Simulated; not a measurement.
Consider this structure.

```
C O
1.0
     3.90963    0.00000    0.00000
     0.00000    3.90963    0.00000
     0.00000    0.00000    5.93466
C O
4 8
Direct
  0.00000 0.00000 0.00000
  0.00000 0.50000 0.25000
  0.50000 0.50000 0.50000
  0.50000 0.00000 0.75000
  0.16735 0.25000 0.12500
  0.75000 0.33265 0.37500
  0.83265 0.75000 0.12500
  0.25000 0.66735 0.37500
  0.66735 0.75000 0.62500
  0.25000 0.83265 0.87500
  0.33265 0.25000 0.62500
  0.75000 0.16735 0.87500
```

> Characterise the structure given above.

The structure is one of CO2. The structure has I-42d (No. 122) symmetry and a body-centred tetragonal lattice. There are 12 atoms in the cell: 4 C, 8 O. C is linked to four O in a distorted tetrahedral arrangement at 1.39 Å. O is surrounded by two C in a bent arrangement at 1.39 Å. The bonds build a three-dimensional framework.

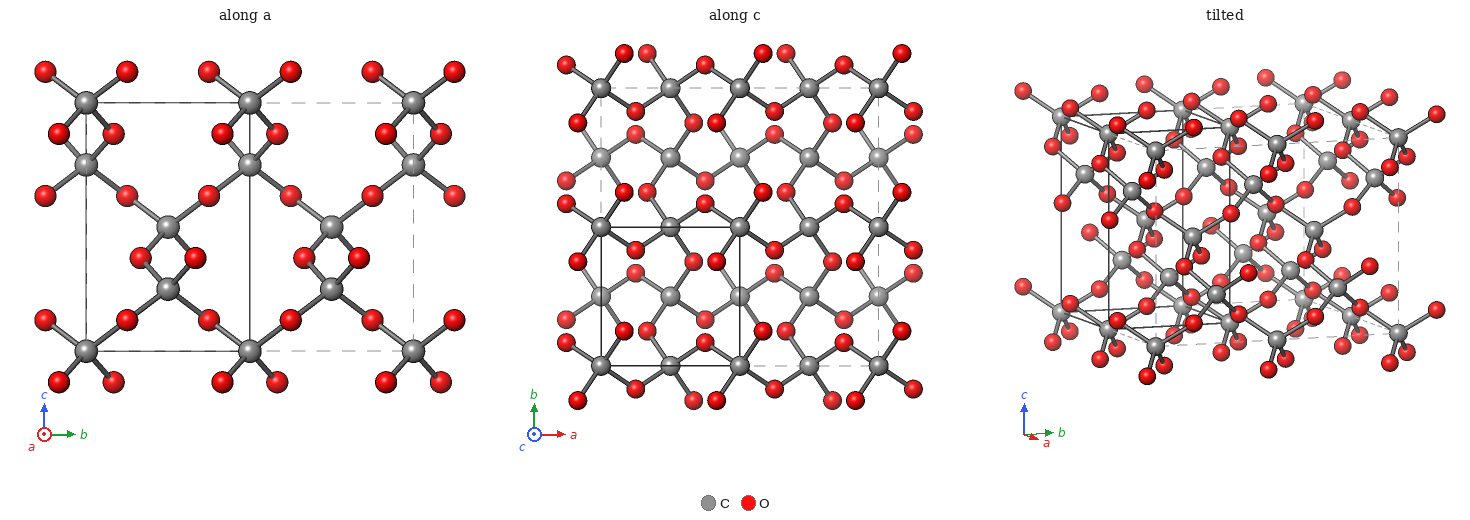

View along the a axis, along the c axis and slightly off an axis, drawn as a ball-and-stick model. The drawing covers 2×2×1 cells, and the solid lines enclose one conventional unit cell. Some atoms of the next cells are drawn as well. Colours: carbon grey, oxygen red.

Starting structure: a measured structure from the Crystallography Open Database. Earlier steps of the study may have refined or changed the cell and positions. A calculation with the program used it as input.

At this level of theory the cell isn't at rest (stretched, at -7 GPa), so its distances can differ from those at equilibrium, the more so the softer the solid.

Timing: the run behind this (6 atoms in its input) took 66 s (wall time) on 4 threads of Arm Neoverse V1, with a peak memory of 1.4 GiB. The command was `dft run input.yaml --threads 4 --pin off --max-ram 7372MiB --backend cpu --events-out ev --progress --plain --runs-dir out`. The host was shared, and the program was a development build.
